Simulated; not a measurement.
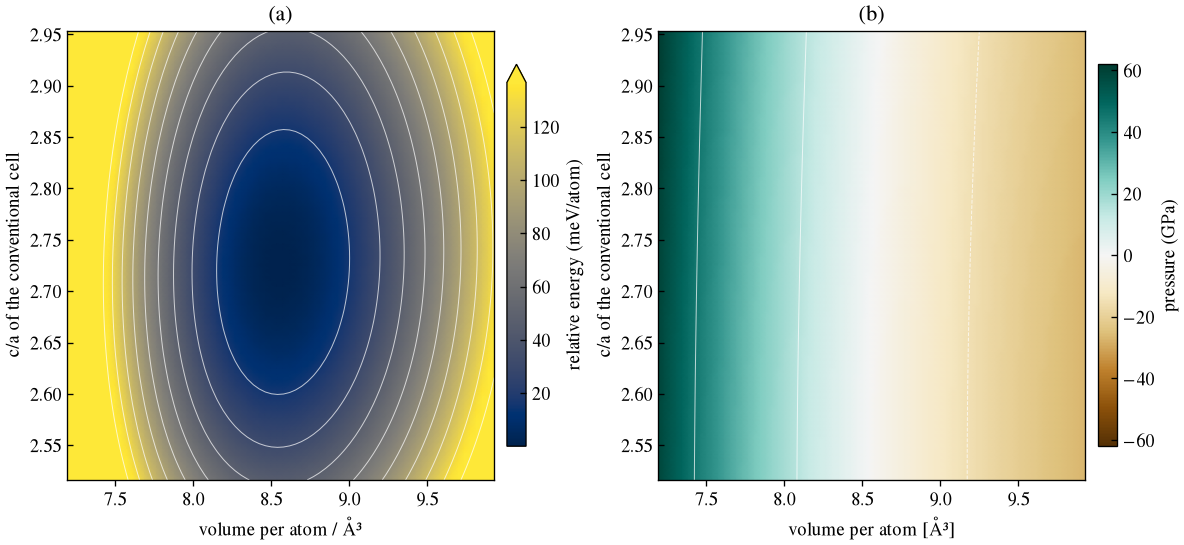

Al2O3 (R-3c, No. 167; 10 atoms in the cell). The energy is mapped over volume and the cell's shape. The first coordinate is: volume per atom; the second: c/a of the conventional cell. Nothing is relaxed (fractional coordinates fixed). The grid has 7 × 7 points. Points are written as (first, second). All energies are given in meV/atom relative to the lowest grid point. The calculation used DFT PBEsol, scalar-relativistic, plane waves, PAW. Settings: cutoff 520 eV, k-mesh 6×6×6, gaussian smearing 0.05 eV, no spin polarisation.

Panel (a) is the energy and panel (b) the computed pressure on the same grid.

In the figure: a smooth colour map with a few white contour lines, one colour for all values above the top of the scale. Between grid points the surface is interpolated.

### How does the pressure vary over the map, and what is it at the lowest grid point?

It runs from −27 GPa at (9.93 Å³, 2.584) to 62 GPa at (7.19 Å³, 2.954). At the lowest grid point, (8.56 Å³, 2.726), it is 0 GPa. The pressure is minus the slope of the energy with volume, so it vanishes at the true minimum, which need not be a grid point.

PAW datasets: the set soft_1.

Timing: the run behind this (10 atoms in its input) took 6.6 min on 2 threads of Arm Neoverse N1. Command: `dft run input.yaml --threads 2 --pin off --max-ram 4096MiB --backend cpu --events-out ev --progress --plain --runs-dir out`. The host was shared, so the time is rough. The program was a development build.
